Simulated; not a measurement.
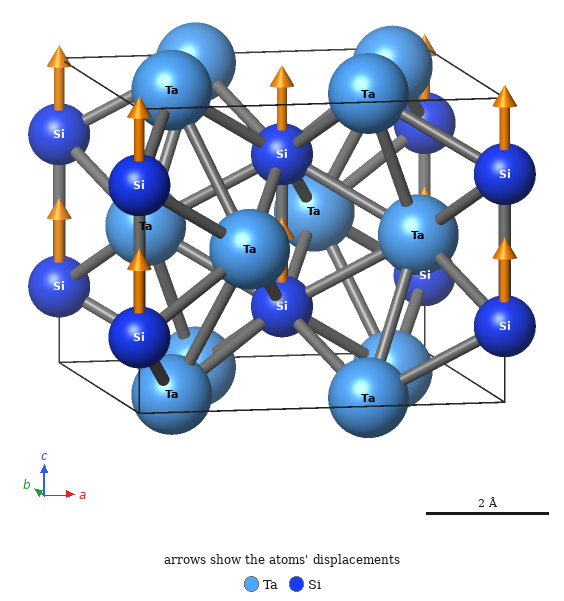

One vibrational mode of solid Ta2Si at the zone centre. The orange arrows give the relative displacements of the atoms. Style: ball-and-stick. Shown: the conventional cell (2 times the calculation's cell), slightly off an axis. Lengths and directions refer to the drawn axes.

All numbers below come from DFT PBEsol, scalar-relativistic, plane waves, PAW. Set-up: plane-wave cutoff 420 eV; k-point mesh 10 × 10 × 10; occupations fermi dirac; smearing width 0.15 eV; no spin polarisation.

The frequencies depend somewhat on the k-mesh and the smearing.

Q: What mode is this, and where does it lie in the spectrum?

A: This is the A₂u mode at 310 cm⁻¹, optical level 7 of 10, counted from below (close levels taken together), infrared-active by symmetry. The Si sublattice moves against the Ta sublattice, along c; the kinetic energy is shared as Si 93 %, Ta 7 %. In this calculation the crystal has no gap, so free carriers would screen its infrared response.

A run of the PBEsol phonon calculation behind this needed 18 min of wall time on 2 threads of AMD EPYC (Zen 3), with a peak memory of 4.9 GiB. The host was shared, so the time is rough. The program was a development build.
